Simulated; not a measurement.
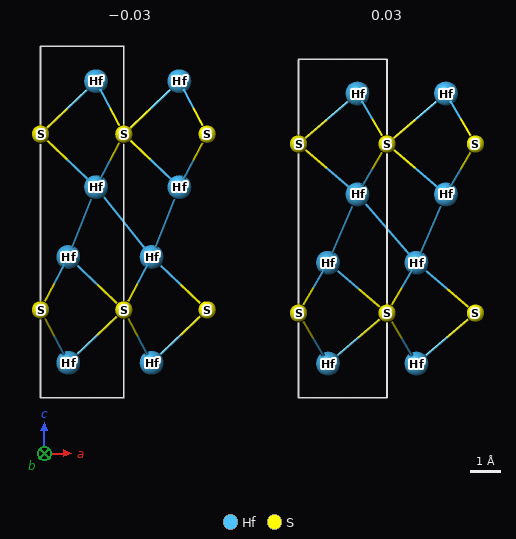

Crystalline Hf2S (set up in P6_3/mmc), under biaxial strain in the a–b plane (c and atoms relaxed), with energies (extrapolated to zero smearing) counted from the relaxed crystal, which is the row at zero. The picture shows the first and the last member. A ball-and-stick model of the cell of the calculation, repeated 2 × 1 × 1 with one cell outlined, seen along the b axis.

Computed with an electronic-structure code: DFT r2SCAN, scalar-relativistic, plane waves, PAW. (plane-wave cutoff 500 eV; k-point mesh 12 × 12 × 4; occupations gaussian; smearing width 0.1 eV; no spin polarisation; force threshold 0.008 eV/Å)

```json
{"strain": "−0.03", "energy (meV/atom)": "27.87", "a (Å)": "3.280", "c (Å)": "11.980"}
{"strain": "−0.015", "energy (meV/atom)": "7.00", "a (Å)": "3.331", "c (Å)": "11.860"}
{"strain": "0.0", "energy (meV/atom)": "0.00", "a (Å)": "3.381", "c (Å)": "11.741"}
{"strain": "0.015", "energy (meV/atom)": "?", "a (Å)": "?", "c (Å)": "?"}
{"strain": "0.03", "energy (meV/atom)": "25.40", "a (Å)": "3.483", "c (Å)": "11.535"}
```

> Estimate the missing row from the others, and compare with the calculation.

A parabola through three neighbouring rows (−0.015, 0.0, 0.03) gives, with Lagrange weights, (−0.3333)(7.00) + (1.0000)(0.00) + (0.3333)(25.40) = 6.13 meV/atom. The calculation gives 6.32 meV/atom (a = 3.432 Å, c = 11.634 Å). The estimate is 0.19 meV/atom too low. From the first member to the last: Hf–Hf 3.280 → 3.483 Å, Hf–Hf 3.611 → 3.440 Å, Hf–Hf 3.041 → 3.076 Å.

The whole series:

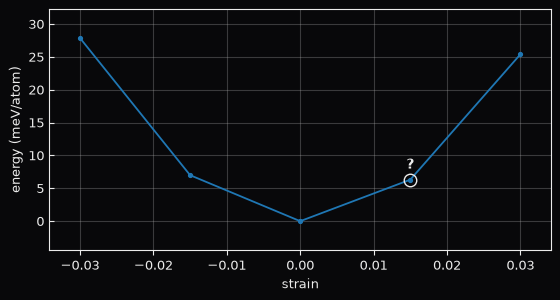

Each member starts from this one structure; whether another phase lies lower wasn't checked.

Wall-clock times with 6 atoms in the input, where recorded: r2SCAN single point, 28 s on one thread of Intel Xeon 6975P-C (Granite Rapids); r2SCAN cell relaxation (4 runs), 3.1 to 4.1 min each on one thread of AMD EPYC 7R43 (Zen 3). Launch command: `dft run input.yaml --threads 1 --pin off --max-ram 2560MiB --backend cpu --events-out ev --progress --plain --runs-dir out`. This isn't a like-for-like benchmark. The hosts were shared with other jobs. The program was a development build.
